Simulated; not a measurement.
Input structure:

```cif
data_structure
_symmetry_space_group_name_H-M 'P 1'
_symmetry_Int_Tables_number 1
_cell_length_a 2.5002
_cell_length_b 2.5002
_cell_length_c 9.7600
_cell_angle_alpha 90.000
_cell_angle_beta 90.000
_cell_angle_gamma 120.000
_cell_volume 52.84
loop_
_atom_site_label
_atom_site_type_symbol
_atom_site_fract_x
_atom_site_fract_y
_atom_site_fract_z
_atom_site_occupancy
B1 B 0.00000 0.00000 0.00031 1
N1 N 0.66667 0.33333 0.00059 1
B2 B 0.66667 0.33333 0.33365 1
N2 N 0.33333 0.66667 0.33392 1
B3 B 0.33333 0.66667 0.66698 1
N3 N 0.00000 0.00000 0.66726 1
```

Q: Characterise the structure given above.

A: The stoichiometry is BN. Its lattice is rhombohedral (trigonal R), its space group R3m (No. 160). Cell content 3 B, 3 N; Z = 3. The polyhedra are BN3 triangles; they share corners. B is surrounded by three N in a trigonal planar arrangement at 1.44 Å. The N atoms are each bonded to three B in a trigonal planar arrangement at 1.44 Å. The contacts within bonding distance build BN layers parallel to (001).

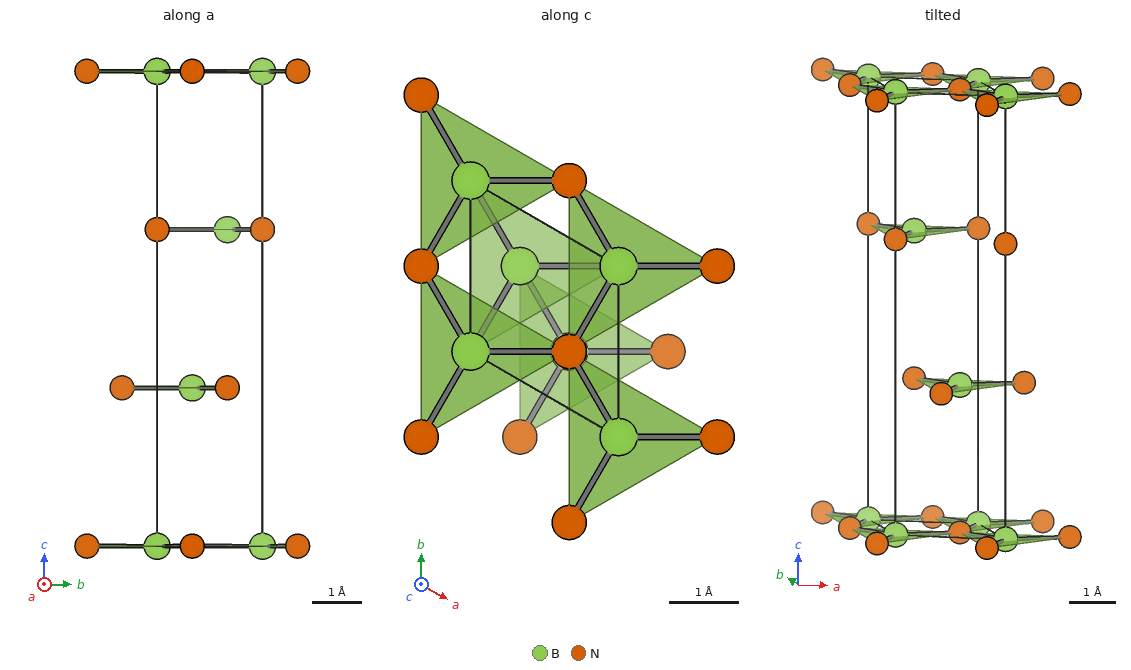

The crystal in a polyhedral representation, seen along the a axis, along the c axis and slightly off an axis. Thin lines show the conventional unit cell, with boundary atoms drawn in all their periodic places. Some atoms of the next cells are drawn as well. Colours: boron green, nitrogen orange.

The cell started as a structure listed in the Materials Project. Earlier steps of the study may have refined or changed the cell and positions. It went into a calculation with the program.

The run behind this (2 atoms in its input) needed 43 s (wall time) on 2 threads of Arm Neoverse V2, with a peak memory of 0.98 GiB. Command: `dft run input.yaml --threads 2 --pin off --max-ram 2211MiB --backend cpu --events-out ev --progress --plain --runs-dir out`. The host was shared with other jobs. The program was a development build.
